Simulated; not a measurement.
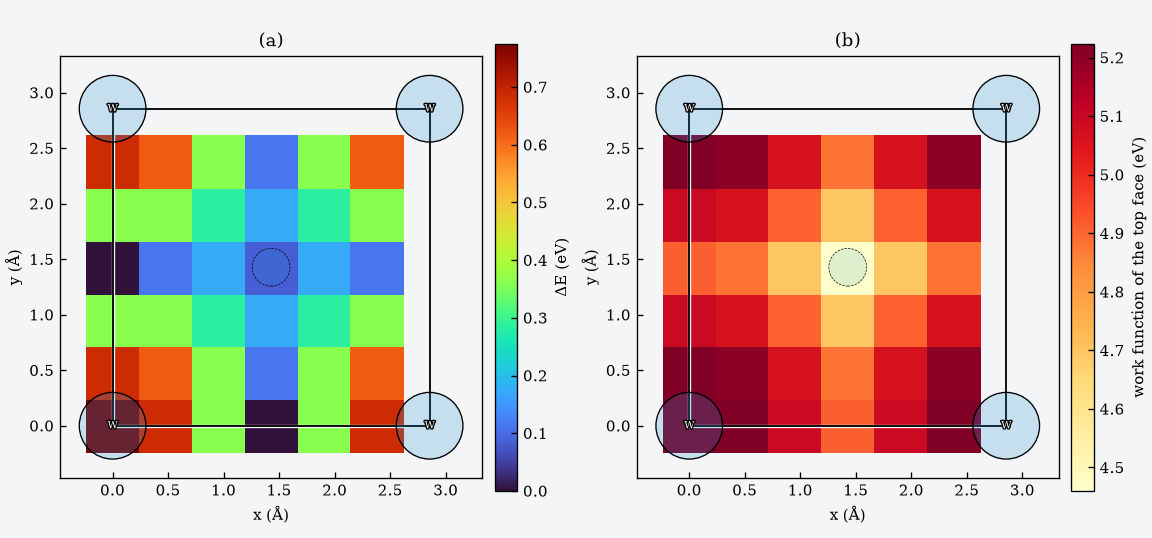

O on a W(100) slab cut from the Fm-3m phase, its upper half relaxed before the scan (12 atoms of substrate and one adsorbate in a 2 × 2 cell). 
- O is moved over the surface cell; relaxed at each place: the height of the adsorbate's atoms; substrate rigid; the origin of the map has the adsorbate above W9.
- Places are given modulo a cell vector. The map is drawn in real space over the plane of the surface.
- The grid has 6 × 6 points; 10 points were computed and 26 follow by symmetry.
- Places are given in fractions of the 1 × 1 surface cell.
- Energies are in eV, from the lowest grid point.
- The runs have no spin polarisation; a magnetic state may lie lower.
- Level of theory: DFT PBE, scalar-relativistic, plane waves, PAW. Settings: cutoff 420 eV, k-mesh 5×5×1, gaussian smearing 0.1 eV, no spin polarisation.

Panel (a) is the energy; panel (b) is the computed work function of the top face, in eV.

The picture shows one coloured cell a grid point, labelled circles for the atoms of the top layer and small ones for the second layer, the outline of one cell of the plane.

How does the work function of the top face vary over the map, and what is it at the lowest grid point?

It runs from 4.46 eV at a fourfold hollow over a second-layer W atom, (3/6, 3/6) of the cell vectors to 5.22 eV at the top site over a surface W atom, (0/6, 0/6) of the cell vectors. At the lowest grid point, a bridge site between two W atoms, (0/6, 3/6) of the cell vectors, it is 4.91 eV.

PAW datasets: the set soft_1.

Run time: a run of the calculation behind this (13 atoms in its input) needed 8.6 min of wall time on 4 threads of Intel Xeon Platinum 8259CL (Skylake/Cascade Lake). The command was `dft run input.yaml --threads 4 --pin off --max-ram 12288MiB --backend cpu --events-out ev --progress --plain --runs-dir out`. The host was shared, so the time is rough. The program was a development build.
